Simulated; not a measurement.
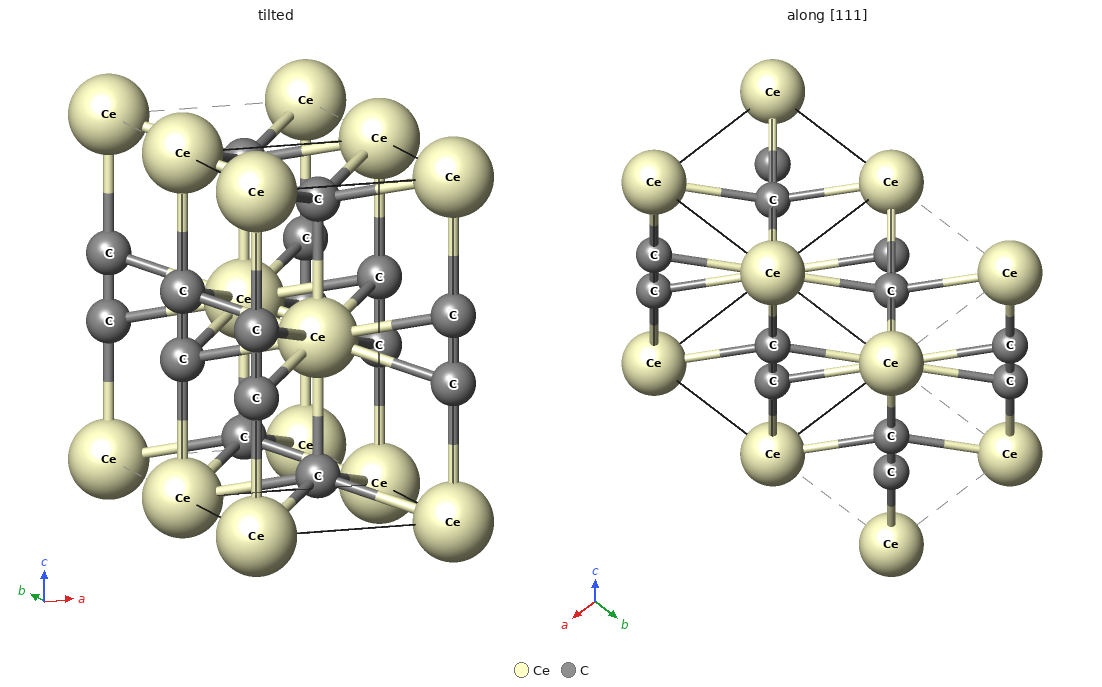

The crystal in a ball-and-stick representation, seen slightly off an axis and along [111]. The picture spans 1×2×1 cells, one conventional unit cell being drawn with solid lines. Cell: a = 3.875 Å, b = 3.875 Å, c = 6.477 Å, α = 90.00°, β = 90.00°, γ = 90.00°.

The solid is CeC₂. The symmetry is that of I4/mmm (No. 139), on a body-centred tetragonal lattice. The cell has 6 atoms, namely 2 Ce, 4 C. The neighbours of Ce are ten C at about 2.6 to 2.8 Å. Each C is bonded to five Ce and one C (about 2.6 to 2.8 Å to Ce, 1.3 Å to C). The bonds build a three-dimensional framework.

The structure comes from a structure as deposited in the Crystallography Open Database. Earlier steps of the study may have refined or changed the cell and positions. A calculation with the program used it as input.

The run behind this (3 atoms in its input) needed 1.7 min (wall time) on one thread (processor not recorded). The program was a development build.
